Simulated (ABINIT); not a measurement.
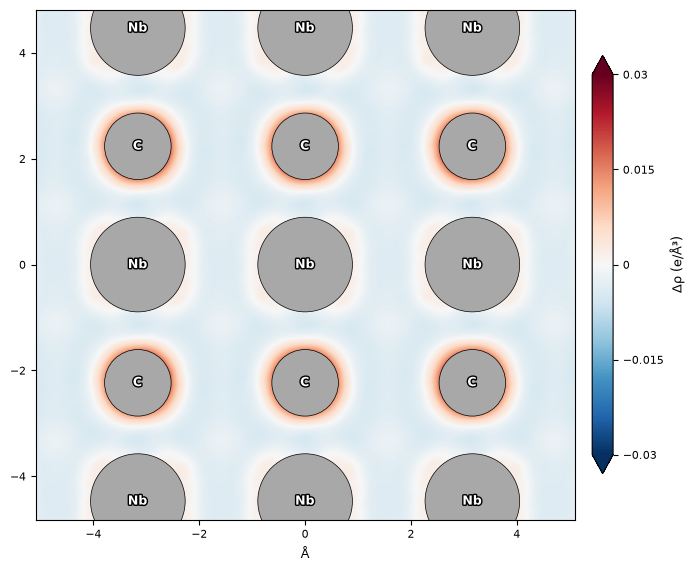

NbC. Difference of the valence pseudo-densities of two functionals at the same geometry, on the (11̄0) plane of the calculation cell: RPW86PBE less REVPBE.

Both computed with ABINIT (plane waves, PAW), on the same k-point mesh. Grey discs cover the atomic cores.

```
CELL_PARAMETERS angstrom
0.00000 2.23455 2.23455
2.23455 0.00000 2.23455
2.23455 2.23455 0.00000
ATOMIC_POSITIONS crystal
Nb 0.00000 0.00000 0.00000
C 0.50000 0.50000 0.50000
```

Where does the change of functional move the electrons?

Against REVPBE, RPW86PBE gives more density around C (+0.005 e/Å³ on average at 0.8 Å from the nucleus), less density in the space between the atoms (−0.003 e/Å³ on average) and a change of −0.005 e/Å³ at the midpoint of Nb–C.

Run times: of two timed runs behind this (inputs of 2 atoms), the shorter took 99 s of wall time and the longer 1.7 min, on one thread of Arm Neoverse V2. The hosts were shared with other jobs, which can slow a run.
